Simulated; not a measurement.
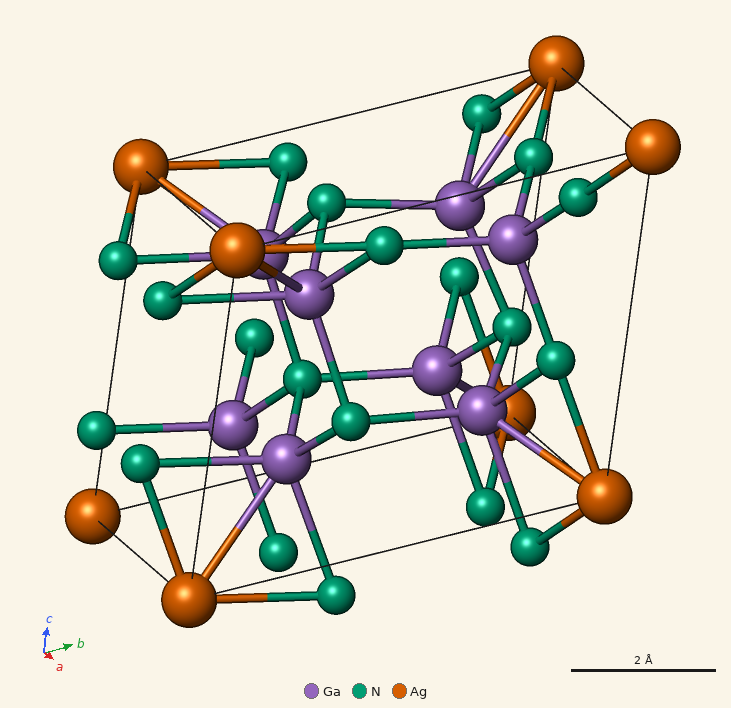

The image is a ball-and-stick drawing of a crystal, viewed slightly off an axis. The simulation cell is drawn as a box. Some atoms of the next cells are drawn as well. Cell: a = 6.433 Å, b = 6.433 Å, c = 6.433 Å, α = 60.00°, β = 60.00°, γ = 60.00°.

Describe the crystal.

Its composition is Ga8AgN8. With Z = 1, the cell contains 8 Ga, 1 Ag, 8 N.

The model was built from a structure listed in the Materials Project, repeated into a supercell with a point defect put in. Later steps of the study changed the cell or its atoms. The program was used for an electronic-structure calculation on it.

Run time: the PBE path search behind this (17 atoms in its input) took 23 min of wall time on 4 threads of Arm Neoverse V1, with a peak memory of 1.9 GiB. The host was shared, and the program was a development build.
